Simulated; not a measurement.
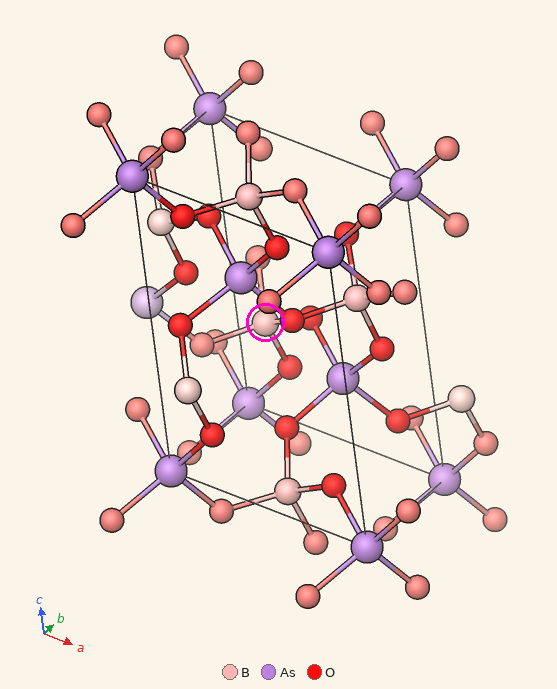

Crystal structure, ball-and-stick style, seen slightly off an axis. The lines enclose the unit cell; boundary atoms appear with their images. Bonded atoms from the next cells complete the picture, in fainter colours.

The cell measures a = 4.478 Å, b = 6.827 Å, c = 7.861 Å, α = 115.74°, β = 106.55°, γ = 90.00°.

The composition is BAsO₄.

> What are the neighbours of As?

Four O in a distorted tetrahedral arrangement at about 1.6 to 1.7 Å.

> What element is marked by the ring, and how is it coordinated?

It is a boron atom, bonded to four O in a tetrahedral arrangement at about 1.5 Å.

> Does the bonding give isolated units, chains, sheets or a framework?

The bonds build a three-dimensional framework.

It goes back to a structure as deposited in the Crystallography Open Database. The cell is a frame of a molecular-dynamics run on it. A calculation with the program used it as input.

At this level of theory the cell isn't at rest (force components up to 2.3 eV/Å), so its distances can differ from those at equilibrium, the more so the softer the solid.
